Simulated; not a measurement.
Consider Cu.

The calculation's input:

```
crystal:
  lattice:
    - [2.486854641, 0.0, 0.0]
    - [-1.2434273205, 2.1536792946, 0.0]
    - [0.0, 0.0, 24.4106474595]
  atoms:
    - { symbol: Cu, position: [0.3333333333, 0.6666666667, 0.71038558] }
    - { symbol: Cu, position: [0.6666666667, 0.3333333333, 0.54200914] }
    - { symbol: Cu, position: [0.0, 0.0, 0.62623555] }
    - { symbol: Cu, position: [0.3333333333, 0.6666666667, 0.45799086] }
    - { symbol: Cu, position: [0.6666666667, 0.3333333333, 0.28961442] }
    - { symbol: Cu, position: [0.0, 0.0, 0.37376445] }
hamiltonian:
  xc: pbe
  pseudopotentials: { kind: paw }
  dispersion: d4
kpoints:
  mp_grid: { grid: [12, 12, 2] }
scf:
  occupations: { method: fermi_dirac, width: 0.02 }
output:
  forces: true
  stress: true
  eigenvalues: true
  write_density: true
  write_potential: true
  elf: true
  volumetric_format: npy
```

Run with:

```sh
dft run input.yaml --threads 2 --pin off --max-ram 5632MiB --backend cpu --events-out ev --progress --plain --runs-dir out
```

Below, planes, directions and counts refer to the conventional cell (a = 2.49 Å, b = 2.49 Å, c = 24.41 Å, α = 90.00°, β = 90.00°, γ = 120.00°).

Space group P-3m1; a cell that goes back to a database of computed crystals (as listed there, or changed since), not necessarily the ambient phase.

Computed with an electronic-structure code, Kohn-Sham DFT of a periodic cell, PBE with D4, built-in PAW.

Question: What can the converged valence pseudo-density and electron localisation function tell about the bonding?

Answer: Cu–Cu (2.49 Å): ρ is about 0.33 e/Å³ halfway; the ELF is about 0.25 at the midpoint (no localised pair shows between them).

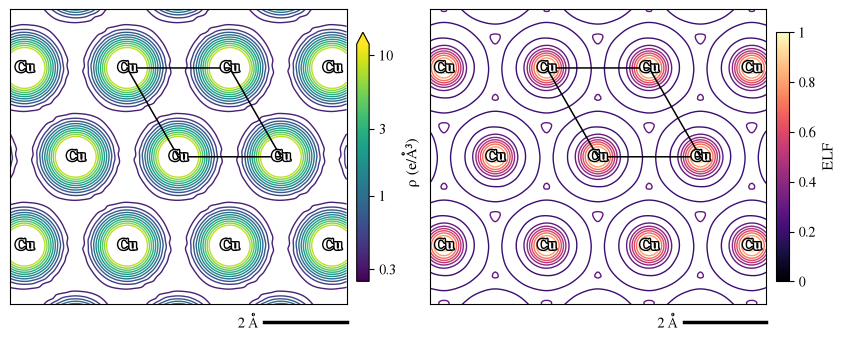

Computed valence pseudo-density and electron localisation function on the (001) plane of the conventional cell, in this order. 

In a PAW calculation such maps are meaningful between the atoms, not at the nuclei.

Cost: a run of the PBE+D4 single point behind this (6 atoms in its input) needed 34 s (wall time) on 2 threads of AMD EPYC (Zen 3), with a peak memory of 0.59 GiB. The host was shared, and the program was a development build.
